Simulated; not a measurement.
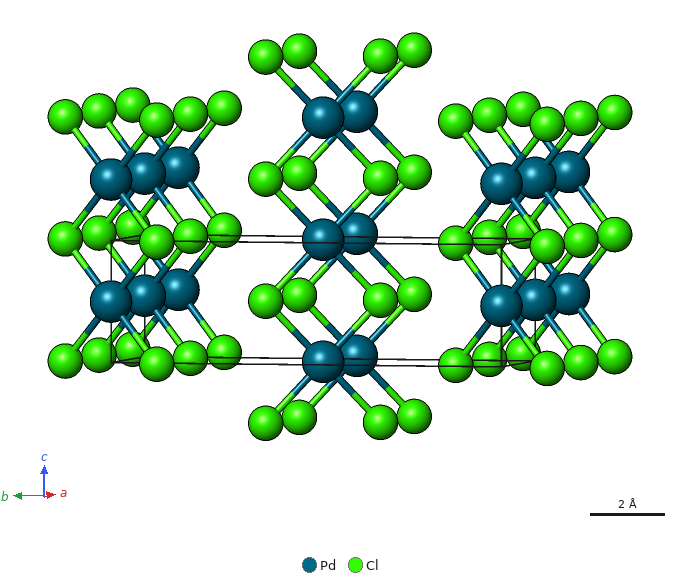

The input geometry (ball-and-stick view of the cell of the calculation, repeated 2 × 1 × 2, seen at an oblique angle; bonded neighbours outside the cell are drawn too).

# Run report: PdCl₂, single-point calculation

The run: single-point calculation of PdCl₂ (6 atoms in the cell). Method and program: DFT PBE, scalar-relativistic, plane waves, PAW, no spin polarisation.

The structure derives from an entry of the Crystallography Open Database. It belongs to a series of runs on one base structure; here: input drawn at random. Figures and captions count atoms from 1; the log counts them from 0 in places.

## The input
```yaml
crystal:
  lattice:
    - [3.81, 0.0, 0.0]
    - [0.0, 11.0, 0.0]
    - [0.0, 0.0, 3.34]
  atoms:
    - { symbol: Pd, position: [0.0, 0.0, 0.5] }
    - { symbol: Pd, position: [0.5, 0.5, 0.0] }
    - { symbol: Cl, position: [0.827, 0.868, 0.0] }
    - { symbol: Cl, position: [0.673, 0.368, 0.5] }
    - { symbol: Cl, position: [0.327, 0.632, 0.5] }
    - { symbol: Cl, position: [0.173, 0.132, 0.0] }
basis:
  ecutwfc: 420
kpoints:
  mp_grid: { grid: [4, 2, 4] }
hamiltonian:
  xc: pbe
scf:
  occupations: { method: cold, width: 0.033 }
  max_iter: 80
  convergence: { dr2_threshold: "1e-5 eV" }
output:
  forces: true
  stress: true
  eigenvalues: true
  populations: true
```

Run as:
```bash
dft run input.yaml --threads 1 --pin off --max-ram 1331MiB --backend cpu --events-out ev --progress --plain --runs-dir out
```

## The program's output
```
Warning: scf.convergence.dr2_threshold = 1e-5 eV is looser than this run's default, which is 1e-7 eV or tighter. The error in the forces grows as the threshold's square root, so leave the key out unless less accurate forces are enough
Warning: output.stress: scf.convergence.dr2_threshold = 1e-5 eV is looser than the 6e-10 eV advised for a printed stress (1e-10 eV for each atom of the cell: 6). What an SCF threshold leaves in a stress goes as its square root, and in the free energy as the threshold itself, and one threshold admits the most on a small cell: of the crystals measured, under no hybrid functional and no lock of the moments, on runs that ended without the residual-converged pass, on stresses that held no estimate of that error, the worst erred by over 100 MPa in a component at 1e-7 eV an atom and by under 5 at 1e-10. Set scf.convergence.dr2_threshold to 6e-10 eV or tighter. The threshold is an SCF's pass mark: one that does not reach it within its budget of iterations ends unconverged, or closes short of it on a stop that the run arms, and scf.convergence.dr2_threshold's page says what that costs each kind of run
Engine: dft, aarch64-unknown-linux-gnu
Pseudopotentials: kind: paw
Pseudopotential: Pd, paw, valence charge 18, recommended cutoff 420 eV (normal), Pd.paw
Pseudopotential: Cl, paw, valence charge 7, recommended cutoff 420 eV (normal), Cl.paw
Functional definition: PBE
  parameter kappa = 0.804
  parameter beta = 0.06672455060314922
  exchange = pbe_x(kappa = kappa, mu = beta*pi^2/3)
  correlation = pbe_c(beta = beta)
Crystal: 6 atoms, lattice volume = 139.979 Å³
Basis set: ecut = 420 eV, 2747 PW (Γ), exchange–correlation on 54×150×48 points (8 copies of the dense FFT grid, shifted against one another)
Bands: 39, of which v1, the nominal top of the filled ones, is band 32 counted from 1 (31 counted from 0)
Symmetry: 8 space group operations
Space group: Pnnm (ITA 58), of the structure as read, at distance tolerance 5.2e-5 Å
k-points: 18 of 32
Non-local potential: Pd, projectors of the file, l = 0: 2, l = 1: 2, l = 2: 2, l = 3: 1
Non-local potential: Cl, projectors of the file, l = 0: 2, l = 1: 2, l = 2: 2
PAW form: soft (Blöchl's): semilocal exchange-correlation on the pseudo side does not see the compensation charge
PAW one-centre angular grid: Pd, 590 points (default); XC on 64 Gauss nodes
PAW one-centre angular grid: Cl, 110 points (default); XC on 64 Gauss nodes
Initial density: superposition of atomic densities (neutral atoms: chi_scale 0, normalization atom), corrected by the library's trained network
Initial wavefunctions: pseudopotential atomic-orbital guess
Functional: x = pbe(κ = 0.804, μ = 0.2195149727645171), c = pbe(β = 0.06672455060314922)
SCF iter   1: F=—  HF=-18266.357736 eV  |F-HF|=—  |Δ(HF+E_count)|=         —  Δρ=1.15e-3  dr2=8.19e-4  ethr=1.77e-3  ⟨swp⟩=7.5  Hψ=3132  notcnv=0  defer=3
preconditioner: auto → Resta (q_TF=auto, 2.395 Å⁻¹)  ε∞=5.6  [insulator: Δε(μ)=0.785 eV  Ē_g=10.099 eV  σ=0.033 eV  W_gap=1.00  n_scr=32 (ndim 8)  ℏωp=21.7 eV  f_vac=0.075  D(μ)=0.00/eV (n_scr^D=0)  ε∞_Penn≈5.6]
SCF iter   2: F=—  HF=-18266.358743 eV  |F-HF|=—  |Δ(HF+E_count)|=   1.01e-3  S|Δr|=    0.00e0  Δρ=6.56e-4  dr2=2.97e-4  ethr=1.28e-6  ⟨swp⟩=2.8  Hψ=1447  notcnv=0  defer=20
SCF iter   3: F=—  HF=-18266.358968 eV  |F-HF|=—  |Δ(HF+E_count)|=   2.25e-4  S|Δr|=    0.00e0  Δρ=3.45e-4  dr2=7.38e-5  ethr=4.64e-7  ⟨swp⟩=2.1  Hψ=850  notcnv=0  defer=20
SCF iter   4: F=—  HF=-18266.359069 eV  |F-HF|=—  |Δ(HF+E_count)|=   1.01e-4  S|Δr|=    0.00e0  Δρ=1.95e-4  dr2=4.27e-5  ethr=1.15e-7  ⟨swp⟩=2.0  Hψ=1200  notcnv=0  defer=20
SCF iter   5: F=-18266.359081 eV  HF=-18266.359081 eV  |F-HF|=5.62e-7  |Δ(HF+E_count)|=   1.12e-5  S|Δr|=    0.00e0  Δρ=4.20e-5  dr2=2.23e-6  ethr=1.56e-8  ⟨swp⟩=8.6  Hψ=3311  notcnv=0
SCF 1 converged in 5 iterations: F = -18266.359081 eV  dr2 = 2.23e-6
  greatest PAW one-centre occupation: 0.999 electrons in one spin orbital (limit 2), on the Pd atom at site 1 (counted from 0), in its partial waves of l = 0
SCF converged after 5 iterations
Stability not checked: this state was not tested for a lower state beside it, because cold or Methfessel-Paxton smearing, or corrected tetrahedra, fill the levels in a way that the test cannot read (fill_not_monotonic; see scf.lower_state_search)
Free energy (F): -18266.359081 eV
Harris-Foulkes:  -18266.359081 eV  (|F-HF|=5.62e-7)
Internal energy: -18266.359081 eV  (E = F + TS)
E sigma→0 (E₀):  -18266.359081 eV
Fermi energy:    5.874575 eV
Step filling:    the computed levels leave a gap of 0.7816 eV = 23.7 smearing widths at the electron count; against every level under it full and every level over it empty, smearing changes F+E_penalty+E_count by +4.03e-65 meV and its σ→0 estimate by -6.82e-62 meV
--- Per-component energies (eV) ---
  E_band       = -809.773707
  E_kinetic    = 1669.234050
  E_local      = -7936.174323  (includes V_loc(G=0)·N_el)
  E_nonlocal   = 550.517893
  E_hartree    = 3230.033110
  E_xc         = -762.475625
  E_vxc        = -906.803681  (∫ρ·V_xc dr)
  E_paw        = -10138.025980  (= ΣΔE_a)
  E_vpaw       = -646.577088  (= ΣTr[D̂ρ^β])
  E_aug_tail   = 0.000778  (compensation charges beyond the density's cutoff)
  E_ewald      = -4879.468984
  E_smearing   = 0.000000  (= −TS)
  E_closure    = 0.000000  (closes the sum)
  Σ components = -18266.359081   (vs F -18266.359081, Δ=0.00e0)
--- Forces (eV/Å), atoms counted from 1 ---
  atom   1  Pd     0.00000000     0.00000000     0.00000000
  atom   2  Pd     0.00000000    -0.00000000     0.00000000
  atom   3  Cl    -0.00871357    -0.10489898     0.00000000
  atom   4  Cl     0.00871357    -0.10489898    -0.00000000
  atom   5  Cl    -0.00871357     0.10489898     0.00000000
  atom   6  Cl     0.00871357     0.10489898    -0.00000000
  max |Σ_I F_I| component: 4.16e-17 eV/Å
--- Stress (GPa, compression-positive) ---
        1.988426      -0.000000      -0.000000
       -0.000000       2.254575       0.000000
       -0.000000       0.000000       3.822346
  P = ⅓ Tr σ = 2.6884 GPa (26.884 kbar)
--- Band table (eV; the first three rows and the last of 18) ---
  k-point 0: bands = ["-78.3467", "-78.3467", "-44.4497", "-44.4497", "-44.4272", "-44.4272", "-43.3689", "-43.3689", "-10.2988", "-10.0607", "-9.6369", "-9.3378", "-0.4131", "0.1789", "0.2044", "0.2433", "1.9184", "2.0134", "2.3002", "2.9556", "3.0309", "3.1859", "3.3953", "3.4548", "3.5255", "3.5262", "4.1941", "4.1951", "4.3793", "4.5083", "5.2724", "5.4610", "6.8508", "7.1566", "10.0171", "11.2830", "11.5817", "11.8439", "13.6396"]
  k-point 1: bands = ["-78.3461", "-78.3461", "-44.4643", "-44.4643", "-44.4252", "-44.4252", "-43.3679", "-43.3679", "-9.9553", "-9.7666", "-9.5967", "-9.3909", "0.0009", "0.3197", "0.3389", "0.6276", "1.0297", "1.0366", "2.3816", "2.4713", "2.5948", "2.6139", "2.6418", "2.9546", "4.1998", "4.3490", "4.4706", "4.4980", "4.7500", "4.8136", "4.8141", "4.9167", "6.2426", "6.7476", "11.5702", "11.6214", "12.4512", "12.9661", "13.5677"]
  k-point 2: bands = ["-78.3454", "-78.3454", "-44.4788", "-44.4788", "-44.4231", "-44.4231", "-43.3669", "-43.3669", "-9.5033", "-9.5033", "-9.5011", "-9.5011", "-0.4218", "-0.4218", "0.7703", "0.7703", "1.4208", "1.4208", "1.7035", "1.7035", "2.2974", "2.2974", "3.4951", "3.4951", "3.7099", "3.7099", "3.9426", "3.9426", "4.6238", "4.6238", "5.2319", "5.2319", "7.0792", "7.0792", "11.4102", "11.4102", "13.5416", "13.5416", "14.2357"]
  k-point 17: bands = ["-78.3453", "-78.3453", "-44.4786", "-44.4786", "-44.4235", "-44.4235", "-43.3696", "-43.3696", "-9.4609", "-9.4609", "-9.3438", "-9.3438", "-0.2385", "-0.2385", "0.9179", "0.9179", "1.1506", "1.1506", "1.4320", "1.4320", "1.6253", "1.6253", "3.1392", "3.1392", "3.8626", "3.8626", "3.9872", "3.9872", "5.2257", "5.2257", "5.3198", "5.3198", "6.9779", "6.9779", "10.3442", "10.3442", "11.6520", "11.6520", "14.0947"]
--- Löwdin populations: 6 sites ---
  site symbol       q [e]
     0     Pd     16.9660
     1     Pd     16.9660
     2     Cl      7.3848
     3     Cl      7.3848
     4     Cl      7.3848
     5     Cl      7.3848
  spilling = 0.008265 (of n_electrons = 64.000000)
```

## File populations.tsv
```
# site	symbol	l	j	q
# orbitals = lowdin
# n_electrons = 64.000000
# spilling = 0.008265
0	Pd	0_4S	-	1.998940
0	Pd	1_4P	-	5.998765
0	Pd	2_4D	-	8.968269
1	Pd	0_4S	-	1.998940
1	Pd	1_4P	-	5.998765
1	Pd	2_4D	-	8.968269
2	Cl	0_3S	-	1.967462
2	Cl	1_3P	-	5.417304
3	Cl	0_3S	-	1.967462
3	Cl	1_3P	-	5.417304
4	Cl	0_3S	-	1.967462
4	Cl	1_3P	-	5.417304
5	Cl	0_3S	-	1.967462
5	Cl	1_3P	-	5.417304
```

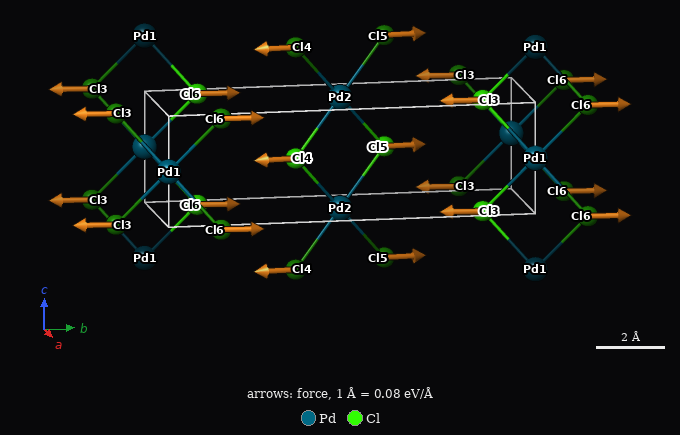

Forces on the atoms as orange arrows (ball-and-stick view of the cell of the calculation, seen slightly off an axis; neighbours outside the cell are drawn fainter; atoms are numbered from 1 in the order of the input). The largest act on all 4 Cl atoms (0.11 eV/Å). The geometry is not a stationary point of this energy.

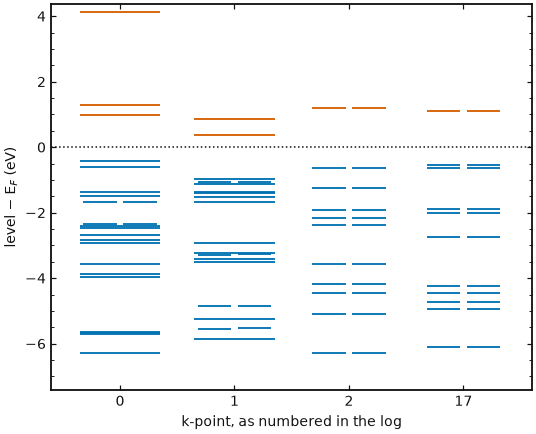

Kohn–Sham levels near the Fermi level (dotted) at the few k-points that the log prints; levels within 0.02 eV of each other stand side by side. Among these points the highest filled and lowest empty levels are 0.78 eV apart, which is the gap on the mesh.

## Results in brief

```csv
quantity,value
outcome,converged
space group (tolerance 0.01 Å),Pnnm (58)
electrons treated,64
free energy,−18266.3591 eV
Fermi energy,5.875 eV
gap on the k-point mesh,0.78 eV
pressure,2.69 GPa
largest force (length of the vector),0.105 eV/Å
hardware,"1 thread of an Arm (aarch64) CPU, shared host"
wall time,7.6 s
peak memory,0.38 GiB
```

Warnings of the run: the SCF threshold is loose for the printed forces; the SCF threshold is looser than advised for the printed stress.
